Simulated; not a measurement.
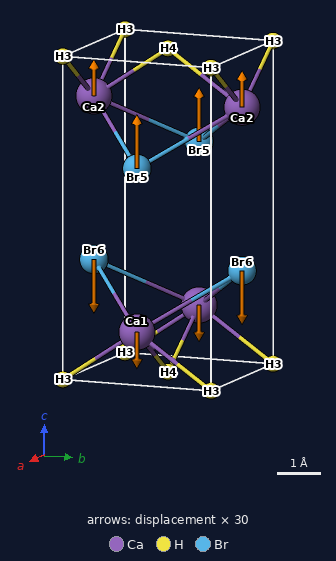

A relaxation of a crystal of CaHBr (set up in P4/nmm). The starting structure is drawn; orange arrows show the displacements (the part carried along by the change of the cell is left out), 30 times their true length.

A ball-and-stick model of the cell of the calculation, seen slightly off an axis.

All numbers below come from an electronic-structure code, DFT PBEsol, scalar-relativistic, plane waves, PAW.

The input:
```yaml
crystal:
  lattice:
    - [3.8197899817, 0.0, 0.0]
    - [0.0, 3.8197899817, 0.0]
    - [0.0, 0.0, 7.8154014707]
  atoms:
    - { symbol: Ca, position: [0.0, 0.5, 0.1643127258] }
    - { symbol: Ca, position: [0.5, 0.0, 0.8356872742] }
    - { symbol: H, position: [0.0, 0.0, 0.0] }
    - { symbol: H, position: [0.5, 0.5, 0.0] }
    - { symbol: Br, position: [0.0, 0.5, 0.6701956694] }
    - { symbol: Br, position: [0.5, 0.0, 0.3298043306] }
basis:
  ecutwfc: 420
kpoints:
  mp_grid: { grid: [6, 6, 4] }
hamiltonian:
  xc: pbesol
scf:
  occupations: { method: gaussian, width: 0.02 }
output:
  forces: true
  stress: true
  eigenvalues: true
relax:
  adjacent_minimum: "off"
  f_tol: 0.005
  max_steps: 80
  cell: { stress_tol: 0.05 }
```

Launched with:
```bash
dft run input.yaml --threads 1 --pin off --max-ram 2560MiB --backend cpu --events-out ev --progress --plain --runs-dir out
```

**Atoms of which element are displaced furthest, and by how much?**

Bromine: up to 0.044 Å, against 0.030 Å for calcium.

**What did the optimiser do to the structure, and how much energy did it gain?**

After 5 accepted moves (7 points after the start) the energy has fallen by 0.5 meV per atom. The largest force component goes from 0.042 to 0.0048 eV/Å. Pressure: −0.31 GPa at the start and −0.01 GPa at the end. The line search rejected the trial step at point 1 of the run, counted from 0. At 1 point the geometry stayed and the basis and grid were re-selected for the new cell (energy shift of less than 0.05 meV per atom at most each time). The largest moves relative to the cell, 0.044 Å, are those of Br5 and Br6. Br5 goes along +c. Largest moves by element: Br 0.044 Å, Ca 0.030 Å. H stays in place. Cell: a = b 3.820 → 3.802 Å (−0.5 %), c 7.815 → 7.951 Å (+1.7 %). Volume +0.8 %. Among the contacts that change: Ca1–H3 2.301 → 2.290 Å, Ca1–Br6 2.995 → 2.987 Å. The space group stays P4/nmm (No. 129). Cost: 40 s on 1 thread of Arm Neoverse V1, with other jobs on the host, peak memory 0.38 GiB.
